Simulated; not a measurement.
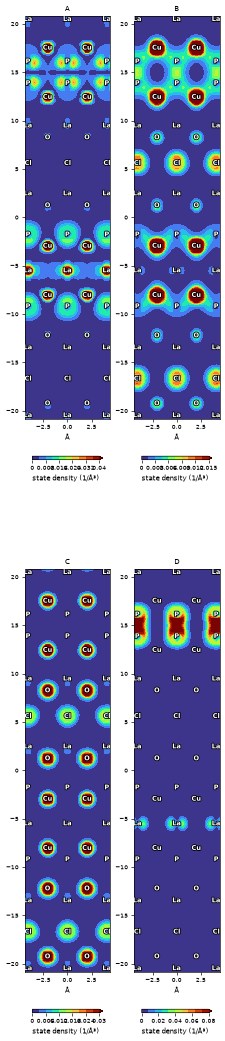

La5Cu4P4Cl2O4: densities of the states in four energy windows, on the (010) plane of the conventional cell.

Space group I4/mmm. Effective Hubbard U: 4.0 eV on Cu d. The cell comes from a database of computed structures, not from a measurement.

Theory: DFT PBE+U, scalar-relativistic, plane waves, PAW.

Core electrons are frozen (PAW), so the fields are smoothed inside the atomic spheres.

Question: The windows, about the Fermi level, are −12.7 to −11.5 eV, −6.3 to −4.2 eV, −4.2 to −2.1 eV and 0.0 to +1.2 eV. Which panel shows which?

Answer: Panel A: 0.0 to +1.2 eV, the empty states just over the Fermi level, mainly P 3p (55 %), La 5d (15 %) and La 4f (10 %) (semilocal functionals place f levels too near the Fermi level).
Panel B: −6.3 to −4.2 eV, the lower third of the occupied valence band, mainly Cu 3d (60 %), P 3p (15 %) and Cl 3p (10 %).
Panel C: −4.2 to −2.1 eV, the middle third of the occupied valence band, mainly Cu 3d (35 %), O 2p (30 %) and Cl 3p (15 %).
Panel D: −12.7 to −11.5 eV, a separate group of bands, mainly P 3s (60 %) and La 5p (10 %).
The characters are Löwdin shares on a minimal set of atomic orbitals.

Run times: of two timed runs behind this (inputs of 19 atoms), the shorter took 61 s of wall time and the longer 2.4 min, on 4 threads of Arm Neoverse N1. Launch command: `dft run input.yaml --threads 4 --pin off --max-ram 8192MiB --backend cpu --events-out ev --progress --plain --runs-dir out`. The hosts were shared with other jobs. The program was a development build.
